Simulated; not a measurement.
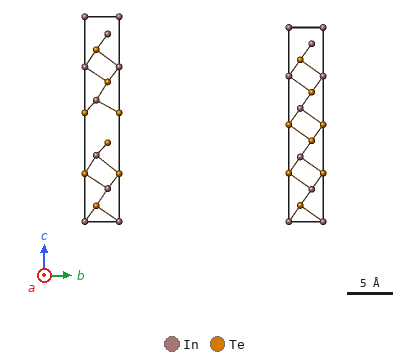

Two geometries of an interface cell of composition InTe, drawn at one scale. One is the start of a relaxation, the other its converged end. Style: ball-and-stick. Shown: the cell of the calculation, along the a axis.

The calculation used DFT PBE, scalar-relativistic, plane waves, PAW. Settings: plane-wave cutoff 420 eV; k-point mesh 12 × 12 × 2; occupations gaussian; smearing width 0.1 eV; no spin polarisation; cell relaxed at fixed a, b, alpha, beta, gamma; force threshold 0.02 eV/Å; at most 45 steps.

Which one is relaxed?

Answer. The left one is the relaxed one. Case: antiphase boundary on (1 1 1), species swapped. After 7 accepted moves (8 points after the start) the energy has fallen by 0.558 eV per cell of the calculation. Largest force component: 1.2 eV/Å at the start, 0.011 eV/Å at the end. Pressure: 0.36 GPa at the start and −0.58 GPa at the end. The SCF was repeated once at an unchanged geometry on a basis and grid sized afresh for the cell, which shifted the energy by 3.7 meV per cell of the calculation at most. The largest moves relative to the cell, 0.72 Å, are those of Te atoms. Largest moves by element: Te 0.72 Å, In 0.22 Å. Cell: a = b unchanged at 4.445 Å, c 21.778 → 22.977 Å (+5.5 %). Volume +5.5 %. Some distances before and after: Te–Te 3.143 → 4.216 Å, In–Te 3.143 → 2.934 Å, In–Te 3.143 → 3.285 Å, In–Te 3.143 → 3.070 Å. Near contacts open: Te–Te (3.14 → 4.22 Å). Bond angles that change, for instance: Te–In–Te 180.0° → 170.4°, Te–In–Te 90.0° → 98.5°, In–Te–In 90.0° → 98.5°.

Timing: the PBE cell relaxation behind this (12 atoms in its input) took 3.7 min of wall time on 2 threads of Intel Xeon 6975P-C (Granite Rapids), with a peak memory of 1.6 GiB. The command was `dft run input.yaml --threads 2 --pin off --max-ram 5120MiB --backend cpu --events-out ev --progress --plain --runs-dir out`. The host was shared with other jobs. The program was a development build.
